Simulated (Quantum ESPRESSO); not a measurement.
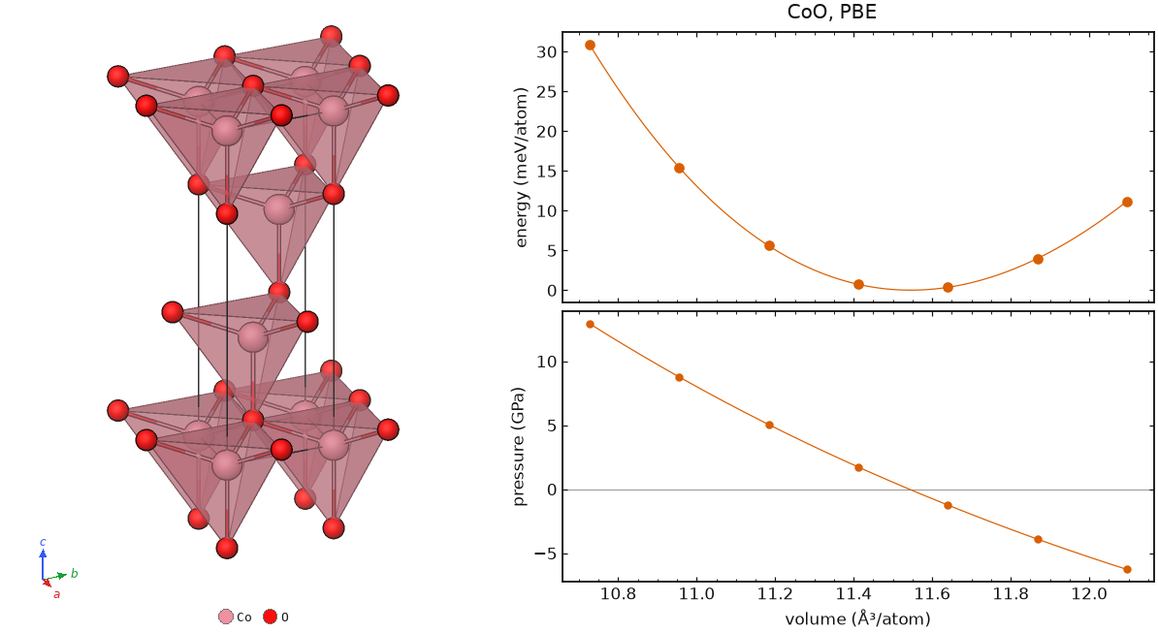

The plot gives the computed energy and pressure against volume for CoO, space group R3m (No. 160). The conventional cell is drawn beside the plot.

Cell as given: a = 3.164 Å, b = 3.164 Å, c = 3.164 Å, α = 60.85°, β = 60.85°, γ = 60.85°; 2 atoms.

How it was computed, with Quantum ESPRESSO 7.5: plane-wave DFT, collinear spins; energies at scaled volumes of the given cell, shape and fractions fixed, counted from the fit's minimum, third-order Birch-Murnaghan fit. Level: PBE, collinear spin.

k mesh 6×6×6; occupations fixed; potentials PseudoDojo 0.5 SR PBE standard; wave cutoff 1306 eV; density cutoff 5225 eV.

Q: Give the fitted equation-of-state parameters.

A: A third-order Birch–Murnaghan fit gives V0 = 11.54 Å³/atom, B0 = 149 GPa and B′ = 4.7.

Q: Read off the course of the pressure.

A: It falls from 12.93 GPa at volume 10.73 Å³/atom to −6.27 GPa at 12.10 Å³/atom, and changes sign near 11.54 Å³/atom.

Limits of the calculation: the atomic fractions, and in a volume scan the shape, are frozen while scaling, which makes layered, chain and framework solids too stiff.

Time and hardware: the PBE equation of state behind this (2 atoms in its input) took 5.7 min on one thread of Arm Neoverse V2. Command: `OMP_NUM_THREADS=1 pw.x -in pw.in > pw.out`. The host was shared, so the time is rough.
